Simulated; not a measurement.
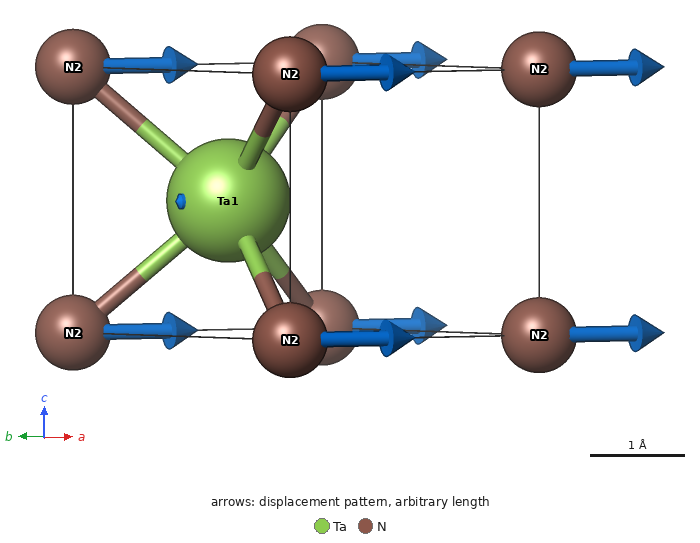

One vibrational mode of solid TaN relaxed at 9 GPa at the zone centre. The blue arrows give the relative displacements of the atoms. The picture is a ball-and-stick view of the cell of the calculation, seen from a free direction.

These are results of an electronic-structure code, DFT LDA, scalar-relativistic, plane waves, PAW, not measurements.

The input:
```yaml
crystal:
  lattice:
    - [2.8836492727, 0.0, 0.0]
    - [-1.4418246364, 2.4973135258, 0.0]
    - [0.0, 0.0, 2.8323514719]
  atoms:
    - { symbol: Ta, position: [0.3333333333, 0.6666666667, 0.5] }
    - { symbol: "N", position: [0.0, 0.0, 0.0] }
basis:
  ecutwfc: 420
kpoints:
  mp_grid: { grid: [18, 18, 14] }
hamiltonian:
  xc: lda
scf:
  occupations: { method: fermi_dirac, width: 0.15 }
output:
  eigenvalues: true
phonons:
  method: dfpt
  eigenvectors: true
```

Command:
```bash
dft run input.yaml --threads 1 --pin off --max-ram 3072MiB --backend cpu --events-out ev --progress --plain --runs-dir out
```

The frequencies depend somewhat on the k-mesh and the smearing.

**What mode is this, and where does it lie in the spectrum?**

This is the E′ mode (doubly degenerate; one member of the set is drawn) at 16.8 THz, the lowest optical level, infrared- and Raman-active by symmetry. The N sublattice moves against the Ta sublattice, along a; the kinetic energy is shared as N 93 %, Ta 7 %. In this calculation the crystal has no gap, so free carriers would screen its infrared response.

Run time: the LDA phonon run behind this took 54 s on one thread of Intel Xeon Platinum 8488C (Sapphire Rapids), with a peak memory of 0.9 GiB. The host was shared, and the program was a development build.
